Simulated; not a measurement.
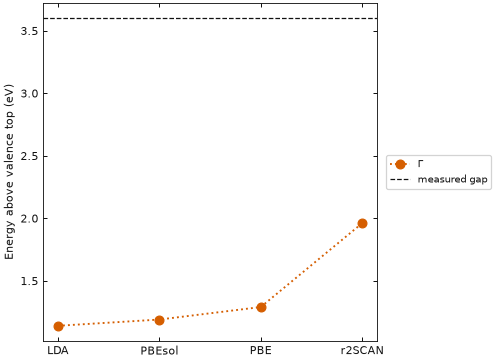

Lowest conduction level at Γ, counted from the valence-band top at Γ, by several methods on one cell of rutile-type SnO₂, space group P4_2/mnm (No. 136), 6 atoms in the cell; a = 4.738 Å, c = 3.187 Å (tetragonal axes). All runs are with spin-orbit coupling and carry no moments. The cell is at 11 GPa in PBE+SOC. The dashed line is the measured gap, 3.60 eV (doi:10.3390/ma12142315).

Question: How far does each method lie from the measured gap?

Answer: The misses are −2.46 eV for LDA, −2.41 eV for PBEsol, −2.31 eV for PBE and −1.64 eV for r2SCAN. r2SCAN is closest on these settings. The measured value also holds zero-point and thermal shifts, which these runs lack.

Question: How do the methods rank at Γ?

Answer: From low to high: LDA 1.14, PBEsol 1.19, PBE 1.29, r2SCAN 1.96 eV.

```
method  program  Γ (eV)
   LDA  unnamed    1.14
PBEsol  unnamed    1.19
   PBE  unnamed    1.29
r2SCAN  unnamed    1.96
```

Settings. LDA: built-in PAW, 5×5×6 k mesh, 420 eV cutoff, Fermi-Dirac smearing of 0.05 eV. PBEsol: built-in PAW, 6×6×8 k mesh, 420 eV cutoff, Fermi-Dirac smearing of 0.05 eV. PBE: built-in PAW, 6×6×8 k mesh, 420 eV cutoff, Fermi-Dirac smearing of 0.05 eV. r2SCAN: built-in PAW, 5×5×6 k mesh, 500 eV cutoff, Fermi-Dirac smearing of 0.05 eV.

LDA, GGA and most meta-GGA functionals understate gaps. LDA, PBEsol and r2SCAN: the PAW data sets were made with another functional.

Wall-clock times with 6 atoms in the input, where recorded: PBEsol band structure with spin-orbit coupling, 76 s; LDA band structure with spin-orbit coupling, 2.3 min; PBE band structure with spin-orbit coupling, 2.4 min; r2SCAN band structure with spin-orbit coupling, 4.1 min. They ran on 2 threads of various Arm Neoverse and Intel Xeon processors. Each time covers all that its run computed. The hosts were shared with other jobs. The program was a development build.
